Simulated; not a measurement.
Co2Si

```
CELL_PARAMETERS angstrom
4.88323 0.00000 0.00000
0.00000 3.71162 0.00000
0.00000 0.00000 7.04042
ATOMIC_POSITIONS crystal
Co 0.96372 0.75000 0.21742
Co 0.03628 0.25000 0.78258
Co 0.53628 0.25000 0.71742
Co 0.46372 0.75000 0.28258
Co 0.82672 0.75000 0.56465
Co 0.17328 0.25000 0.43535
Co 0.67328 0.25000 0.06465
Co 0.32672 0.75000 0.93535
Si 0.29735 0.75000 0.60570
Si 0.70265 0.25000 0.39430
Si 0.20265 0.25000 0.10570
Si 0.79735 0.75000 0.89430
```

Space group Pnma; spin-polarised.

All numbers below come from DFT PBE, scalar-relativistic, plane waves, PAW.

Core electrons are frozen (PAW), and the valence fields are smoothed inside the atomic spheres.

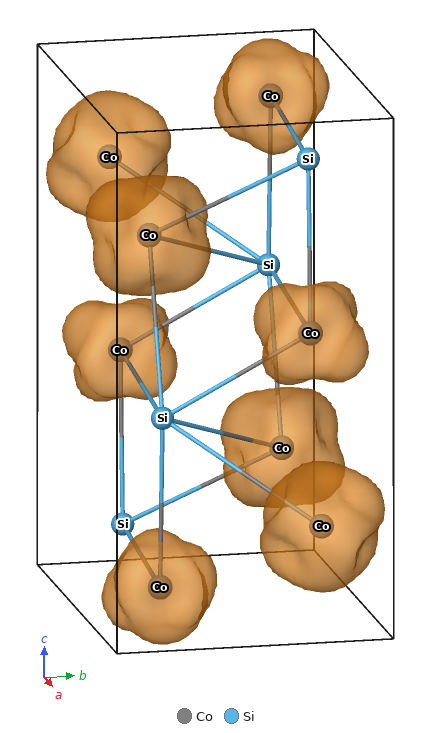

Figure 1. Isosurface of the magnetisation density (up minus down) at +0.03 e/Å³ (orange), seen slightly off an axis. Sticks mark near contacts.

### Where is the spin, and how is it ordered?

The largest spin moments sit on Co: +0.4 μB (×4) in one cell of 12 atoms, with smaller moments on other sites: Co (up to +0.25 μB): parallel main moments (a ferromagnetic arrangement) in this solution. The cell of the calculation (12 atoms) carries 2.4 μB of net spin moment.

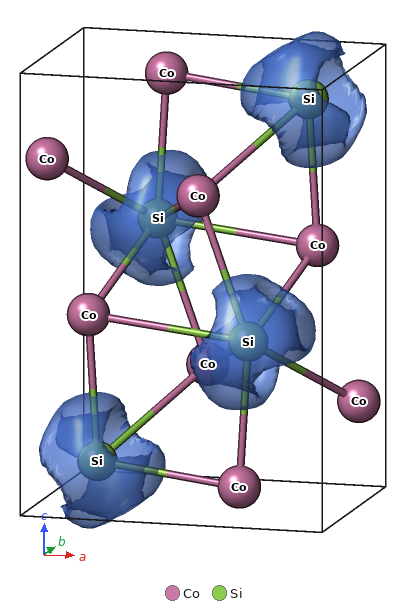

Figure 2. Isosurface of the ELF at 0.6 (blue), seen slightly off an axis. Only the valence region is drawn (cores and ρ < 0.01 e/Å³ removed). Sticks mark near contacts.

### Where are the electrons localised?

The ELF exceeds this value in four regions wrapped around Si (the valence shell of each), counted in one cell of 12 atoms. Regions shared between cells count once. Profiles from the grid: Co–Si (2.29 Å): the ELF peaks at about 0.65 in the valence shell of Si, 0.9 Å from its nucleus, and is about 0.45 at the midpoint. Co–Si (2.42 Å): the ELF peaks at about 0.65 in the valence shell of Si, 0.9 Å from its nucleus, and is about 0.45 at the midpoint.

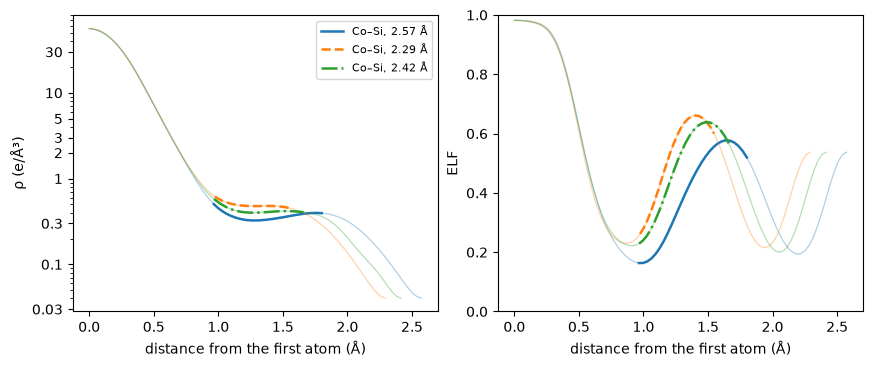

Figure 3. Valence electron density and electron localisation function along straight lines between neighbouring atoms. Thin, pale parts lie inside the atomic spheres.

### What can be read from the curves?

Co–Si (2.57 Å): ρ at the midpoint is about 0.32 e/Å³; the ELF peaks at about 0.60 in the valence shell of Si, 0.9 Å from its nucleus, and is about 0.35 at the midpoint.
Co–Si (2.29 Å): ρ at the midpoint is about 0.49 e/Å³; the ELF peaks at about 0.65 in the valence shell of Si, 0.9 Å from its nucleus, and is about 0.45 at the midpoint.
Co–Si (2.42 Å): the density is about 0.4 e/Å³ at the midpoint; the ELF peaks at about 0.65 in the valence shell of Si, 0.9 Å from its nucleus, and is about 0.45 at the midpoint.

### Does the calculation make it a metal, or give it a gap?

It is metallic or semimetallic at this level of theory: no gap opens.

Time and hardware: the run behind this (12 atoms in its input, 3 SCF iterations) took 4.3 min on 2 threads of Intel Xeon Platinum 8488C (Sapphire Rapids), with a peak memory of 3 GiB. The command was `dft run input.yaml --threads 2 --pin off --max-ram 5120MiB --backend cpu --events-out ev --progress --plain --runs-dir out`. The host was shared, and the program was a development build.
